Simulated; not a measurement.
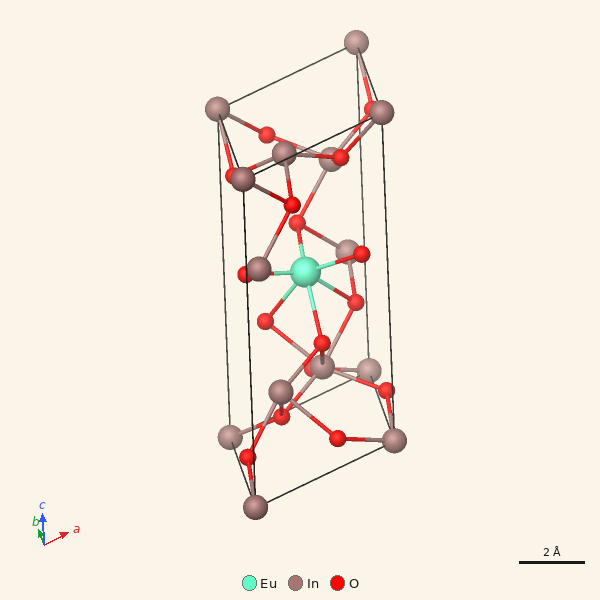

Shown here is a ball-and-stick view of the crystal, taken from a general direction. Lines trace the edges of the supercell. The host is In$_{2}$O$_{3}$, in a cell of 20 sites, and the cell is neutral.

Describe the defect.

Answer. Europium on an indium site (a substitutional impurity). It is bonded to six O at about 2.2 to 2.4 Å. Not all metal-metal contacts are counted.

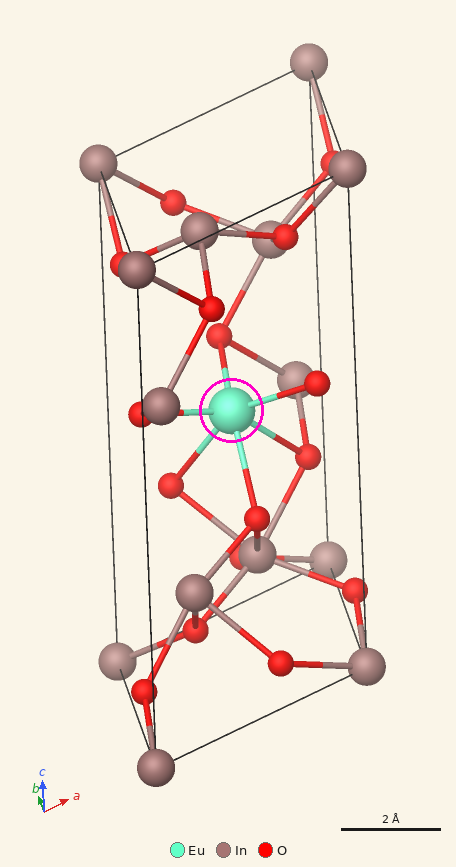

The same cell with a ring at the defect's site.

The atoms were relaxed in the host's cell with the program, DFT PBEsol+U, scalar-relativistic, plane waves, PAW.

Time and hardware: the PBEsol+U relaxation behind this took 7 min (wall time) on 8 threads of Arm Neoverse V1. Shared machine; development build.
